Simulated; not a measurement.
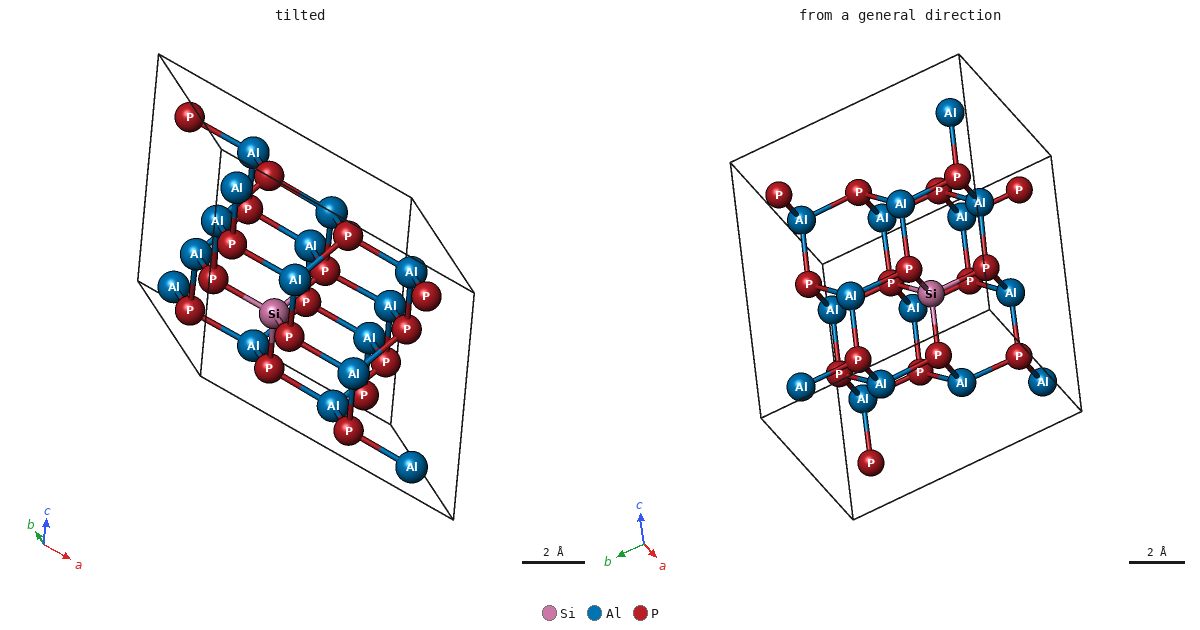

The crystal in a ball-and-stick representation, seen slightly off an axis and from a general direction. Atoms at the boundary of the supercell (the box) are drawn once for each face, edge or corner they touch. The host is AlP, in a cell of 32 sites, and the cell carries a charge of -1.

Q: Which defect is modelled here, and what are its neighbours?

A: Silicon on an aluminium site (a substitutional impurity). It is bonded to four P in a tetrahedral arrangement at about 2.3 Å.

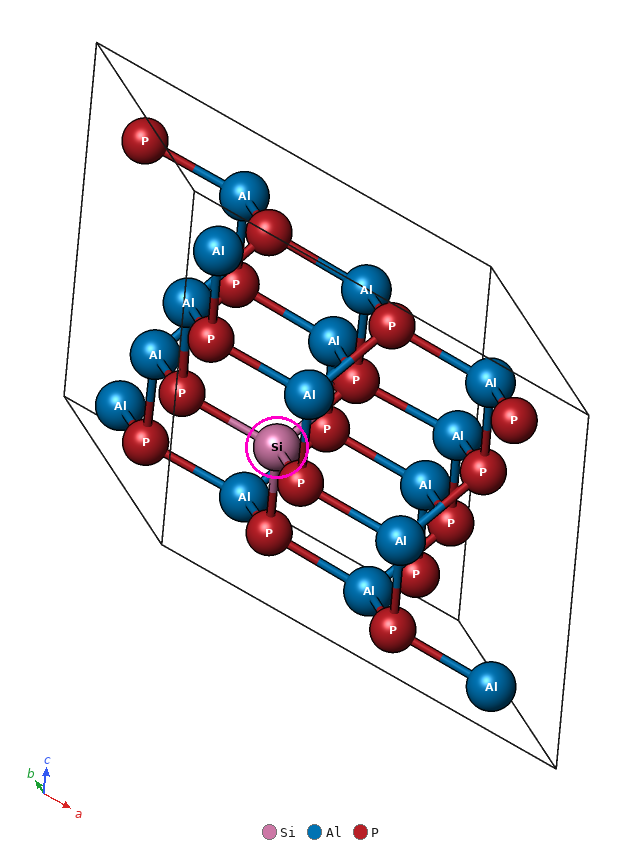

The same cell with a ring at the defect's site.

The atoms were relaxed in the host's cell with DFT PBE, scalar-relativistic, plane waves, PAW.

Cost: the PBE relaxation behind this (32 atoms in its input) needed 4.2 s of wall time on 4 threads of Arm Neoverse V1, with a peak memory of 0.61 GiB. The machine was shared with other jobs. The program was a development build.
